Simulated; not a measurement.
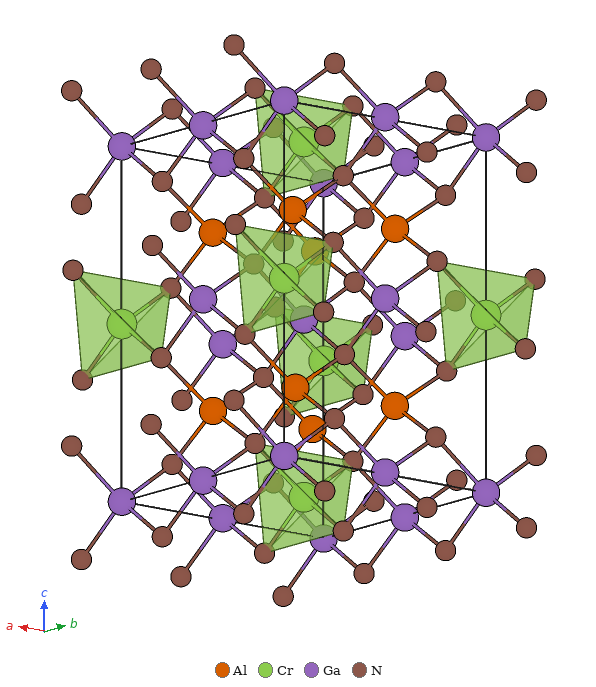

Polyhedral representation of a periodic structure, projected from a general direction. One conventional unit cell is framed, with atoms on its boundary repeated. A few atoms beyond the faces are included. Cell: a = 6.337 Å, b = 6.337 Å, c = 8.926 Å, α = 90.00°, β = 90.00°, γ = 90.00°.

- Formula: Al4CrGa3N8.
- The lattice is body-centred tetragonal and the space group I-4m2 (No. 119).
- There are 32 atoms in the cell: 8 Al, 2 Cr, 6 Ga, 16 N.
- The polyhedra are CrN4 tetrahedra; they share no atoms with one another.
- Each Al atom is coordinated by four N in a tetrahedral arrangement at about 1.9 to 2.0 Å. Cr bonds to four N in a tetrahedral arrangement at about 1.9 Å. The coordination shell of Ga holds four N in a tetrahedral arrangement at about 1.9 to 2.0 Å. N takes two kinds of site: 8i with two Al, one Ga and one Cr in a tetrahedral arrangement (about 2.0 Å to Al, 2.0 Å to Ga, 1.9 Å to Cr); 8i with two Al and two Ga in a tetrahedral arrangement (about 1.9 Å to Al, 2.0 Å to Ga).
- The bonds build a three-dimensional framework.

The cell started as a structure listed in the Materials Project, repeated into a supercell with a point defect put in. The atoms were relaxed in a fixed cell with DFT PBE, scalar-relativistic, plane waves, PAW.

Cost: the PBE relaxation behind this (16 atoms in its input) took 21 s on 4 threads of Intel Xeon 6975P-C (Granite Rapids), with a peak memory of 0.89 GiB. Command: `dft run input.yaml --threads 4 --pin off --max-ram 8192MiB --backend cpu --events-out ev --progress --plain --runs-dir out`. The host was shared, and the program was a development build.
